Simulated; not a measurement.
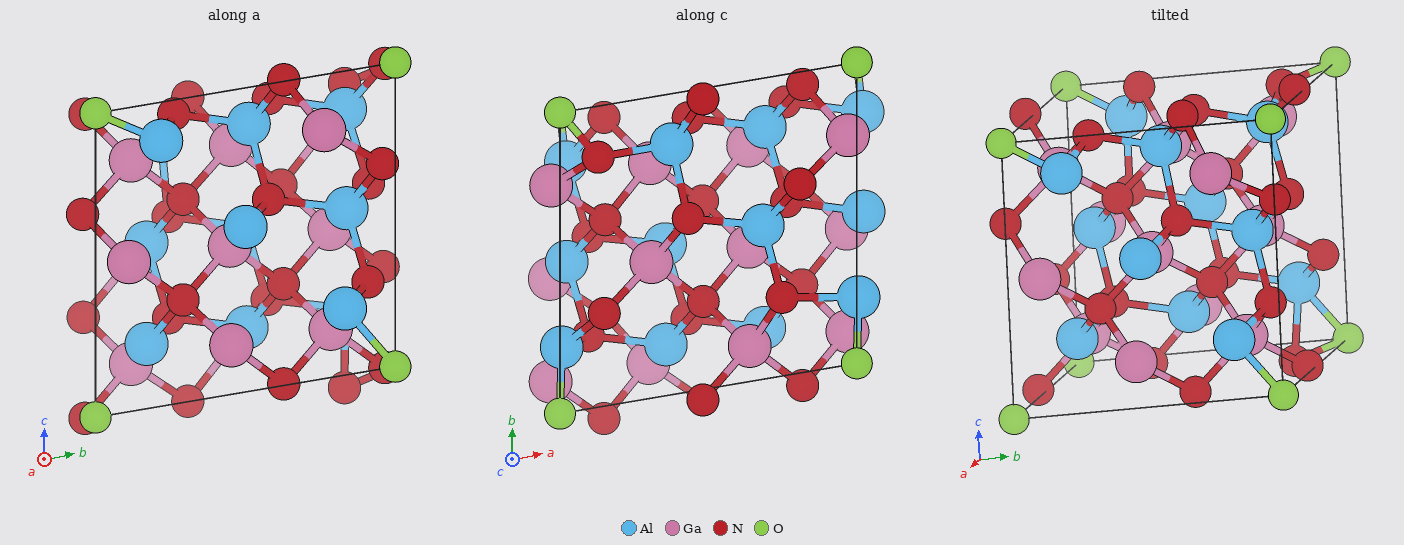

The crystal in a ball-and-stick representation, seen along the a axis, along the c axis and slightly off an axis. Thin lines show the simulation cell, with boundary atoms drawn in all their periodic places.

What does the picture show?

- The formula is Al$_{9}$Ga$_{9}$N$_{18}$O.
- Symmetry: P1 (translations only).
- Atoms per cell: 37 (9 Al, 9 Ga, 18 N, 1 O).
- Ga bonds to four N in a distorted tetrahedral arrangement. Around each O lie two Al and one N.
- The bonds build a three-dimensional framework.

The initial geometry was a structure listed in the Materials Project, repeated into a supercell with a point defect put in. The atoms were relaxed in a fixed cell with DFT PBE, scalar-relativistic, plane waves, PAW.

Time and hardware: the PBE relaxation behind this (37 atoms in its input) took 3.4 min of wall time on 4 threads of Arm Neoverse V2, with a peak memory of 1.4 GiB. The host was shared, and the program was a development build.
